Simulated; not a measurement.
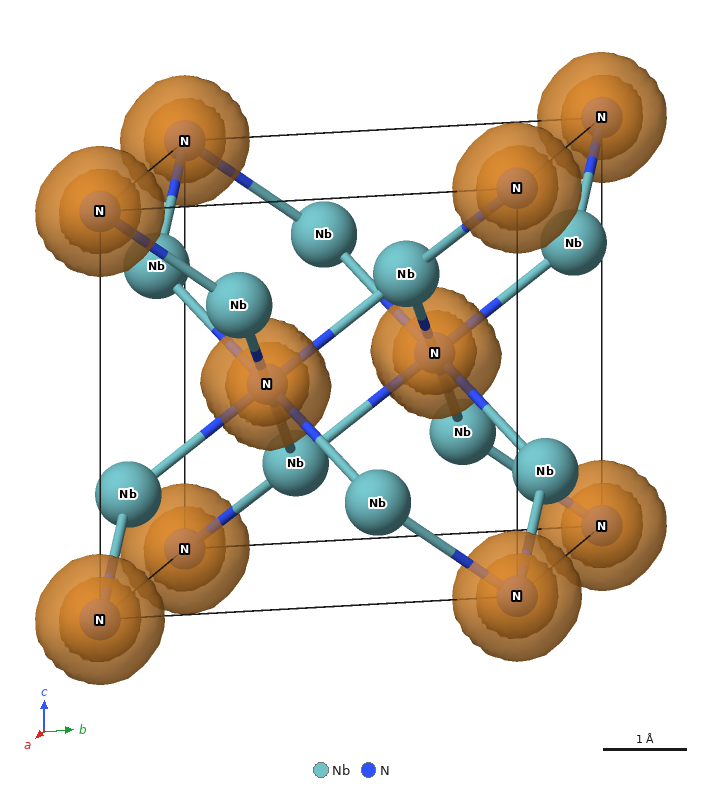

Nb₂N. Isosurface of the ELF at 0.75 (orange), seen slightly off an axis. Only the valence region is drawn (cores and ρ < 0.01 e/Å³ removed). Sticks mark near contacts.

Space group P-31m; a cell that goes back to a database of computed crystals (as listed there, or changed since), not necessarily the ambient phase; computed without spin polarisation.

Method: DFT PBE, scalar-relativistic, plane waves, PAW.

Core electrons are frozen (PAW), and the valence fields are smoothed inside the atomic spheres.

```
Nb N
1.0
     5.31586    0.00000    0.00000
    -2.65793    4.60367    0.00000
     0.00000    0.00000    4.98818
Nb N
6 3
Direct
  0.00000 0.33357 0.75131
  0.33357 0.00000 0.75131
  0.66643 0.66643 0.75131
  0.00000 0.66643 0.24869
  0.66643 0.00000 0.24869
  0.33357 0.33357 0.24869
  0.66667 0.33333 0.50000
  0.33333 0.66667 0.50000
  0.00000 0.00000 0.00000
```

> Identify the bonds, lone pairs and shells in this picture.

The surface consists of three regions wrapped around N (the valence shell of each), counted in one cell of 9 atoms. Any copies at cell faces, edges or corners count once. Profiles from the grid: Nb–N (2.16 Å): the ELF peaks at about 0.80 in the valence shell of N, 0.6 Å from its nucleus, and drops to about 0.20 between the two atoms (no shared electron pair shows on this line).

The PBE single point behind this (9 atoms in its input) took 7.3 min (wall time) on 2 threads of Intel Xeon at 2.5 GHz (Skylake/Cascade Lake), with a peak memory of 1.9 GiB. The command was `dft run input.yaml --threads 2 --pin off --max-ram 5120MiB --backend cpu --events-out ev --progress --plain --runs-dir out`. The host was shared, and the program was a development build.
